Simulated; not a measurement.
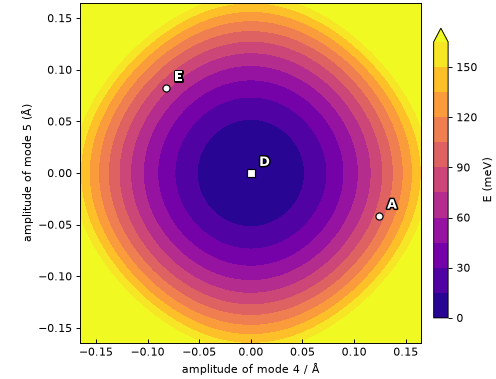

ZnAg (Pm-3m, No. 221; 2 atoms in the cell). 
- The energy is mapped over two normal modes frozen in (zone-centre modes of the 2-atom cell of this scan).
- Coordinates scanned: (1) amplitude of mode 4 (169 cm⁻¹), largest displacement; (2) amplitude of mode 5 (169 cm⁻¹), largest displacement.
- Nothing is relaxed (the cell and all other modes fixed).
- Grid: 9 × 9 points; 15 points were computed and 66 follow by symmetry.
- Points are written as (first, second).
- All energies are given in meV per cell relative to the lowest grid point.
- These are results of DFT LDA, scalar-relativistic, plane waves, PAW, not measurements. Settings: cutoff 520 eV, k-mesh 14×14×14, gaussian smearing 0.15 eV, no spin polarisation.

The picture shows filled contours, one colour for all values above the top of the scale, lettered points. Between grid points the surface is interpolated.

**What kind of point is each of A, D, E: minimum, saddle, maximum or slope?**

A: on a slope; D: minimum; E: on a slope. (In these two coordinates alone; a stationary point may lie a little off the grid point.)

**Rank the lettered points by energy, lowest first.**

D (0 meV), E (78 meV), A (96 meV).

The run behind this (2 atoms in its input) took 9.2 min (wall time) on one thread of Arm Neoverse V1. Launch command: `dft run input.yaml --threads 1 --pin off --max-ram 2048MiB --backend cpu --events-out ev --progress --plain --runs-dir out`. The host was shared, and the program was a development build.
